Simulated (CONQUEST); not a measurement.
# Energy of CaSe along an even scaling of the cell

System: CaSe (Fm-3m, 4 atoms in the cell).
Method: Kohn-Sham DFT of a periodic cell, PBEsol, PseudoDojo NC PBEsol, no spin polarisation (CONQUEST 1.3).

The 7 runs differ only in the geometry, by an even scaling of the cell at fixed fractional positions. The structure derives from an entry of the Crystallography Open Database.

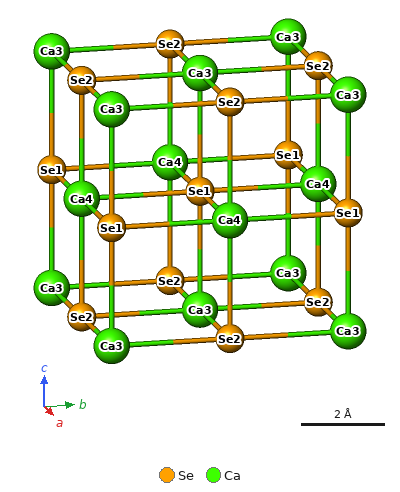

Figure 1. The structure of run 4 (ball-and-stick view of the cell 2 times as large as that of the calculation, set on its symmetry axes, seen slightly off an axis; atoms are numbered from 1 in the order of the input). An atom can appear more than once, as a periodic image.

**Input of run 4**
```
IO.Title CaSe
IO.Coordinates coords.dat
IO.FractionalAtomicCoords T
IO.Iprint 2
IO.Iprint_init 1
General.NumberOfSpecies 2
General.PseudopotentialType hamann
AtomMove.TypeOfRun static
AtomMove.FullStress T
Grid.PointsAlongX 40
Grid.PointsAlongY 40
Grid.PointsAlongZ 60
DM.SolutionMethod diagon
Diag.MPMesh T
Diag.GammaCentred T
Diag.MPMeshX 7
Diag.MPMeshY 7
Diag.MPMeshZ 5
Diag.kT 0.00183747
minE.SCTolerance 1e-6
SC.MaxIters 100
IO.AtomChargeOutput T
%block ChemicalSpeciesLabel
1 78.960 Se
2 40.080 Ca
%endblock
```

Command:
```bash
OMP_NUM_THREADS=1 Conquest
```

Lattice vectors (Å) and fractional positions of run 4:
```
   4.180415    0.000000    0.000000
   0.000000    4.180415    0.000000
   0.000000    0.000000    5.912000
Se  0.000000  0.000000  0.500000
Se  0.500000  0.500000  0.000000
Ca  0.000000  0.000000  0.000000
Ca  0.500000  0.500000  0.500000
```

Run 2 has the same physical settings and fractional positions; its lattice vectors (Å) are:
```
   4.123916    0.000000    0.000000
   0.000000    4.123916    0.000000
   0.000000    0.000000    5.832098
```

**Results, with one run withheld**

```csv
run,volume per atom (Å³),"free energy per atom, from the lowest run given (meV)",pressure (GPa),gap on the mesh (eV)
1,24.280,7.24,2.41,1.76
2,24.796,?,?,?
3,25.313,0.00,0.09,1.87
4,25.829,1.88,−1.22,1.92
5,26.346,7.07,−1.96,1.97
6,26.863,14.45,−2.45,2.01
7,27.379,24.01,−3.48,2.05
```

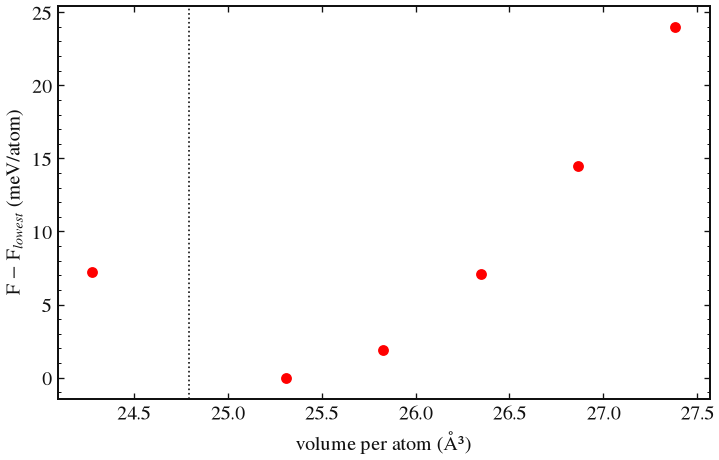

Figure 2. Free energy per atom of the runs given; the dotted line marks run 2.

What should run 2 give?

A cubic polynomial in V^(−2/3) (the Birch–Murnaghan form), fitted to the 6 runs given, misses them by at most 0.10 meV per atom. With x = V^(−2/3) − 0.11404 Å⁻², it reads F = 3.0404 − 2892.7 x + 6.5128e+05 x² + 1.089e+07 x³ (meV per atom). At run 2 it gives 1.49 meV per atom, and the run itself gives 1.91. The slope of the fit gives a pressure −dF/dV of 1.09 GPa there, and the run prints 1.02 GPa. The two needn't agree exactly: the fit is approximate, and the printed stress is taken on a finite basis. The fit has its minimum at 25.262 Å³ per atom, where V d²F/dV² gives 54.8 GPa: the bulk modulus at this level, since symmetry fixes the shape and the positions. The gap on the mesh goes, without turning, from 1.76 eV in run 1 to 2.05 eV in run 7; run 2 has 1.81 eV. These are gaps of this functional on this mesh, which can miss the band edges; they aren't the measured gap.

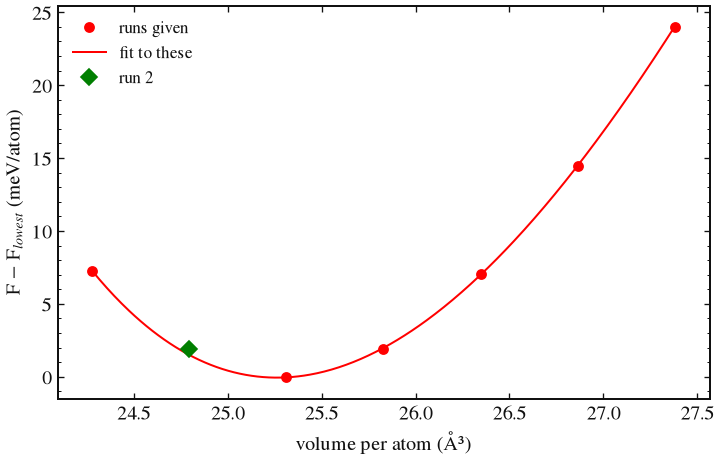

Figure 3. The fit and the withheld run.

**Some lines of the output (run 2)**
```
[...]
      Using Fermi-Dirac smearing
          DFT Total Energy                 :      -319.770305382250626 Ha
          DFT Total Energy                 :      -319.773342771587636 Ha
          DFT Total Energy                 :      -319.773453633912141 Ha
          DFT Total Energy                 :      -319.773481757219599 Ha
          DFT Total Energy                 :      -319.773481812851514 Ha
          DFT Total Energy                 :      -319.773481845421884 Ha
      |* DFT total energy        =      -319.773481845421884 Ha
    force: Average pressure:      1.01756276 GPa
```

Notes: With a small basis of atomic orbitals these values can differ much from converged plane-wave results.

Timing: 7 timed runs behind this (PBEsol equation of state) needed 99 s to 1.8 min of wall time each (median 1.8 min), on one thread of Intel Xeon Platinum 8259CL (Skylake/Cascade Lake). The hosts were shared with other jobs, which can slow a run.
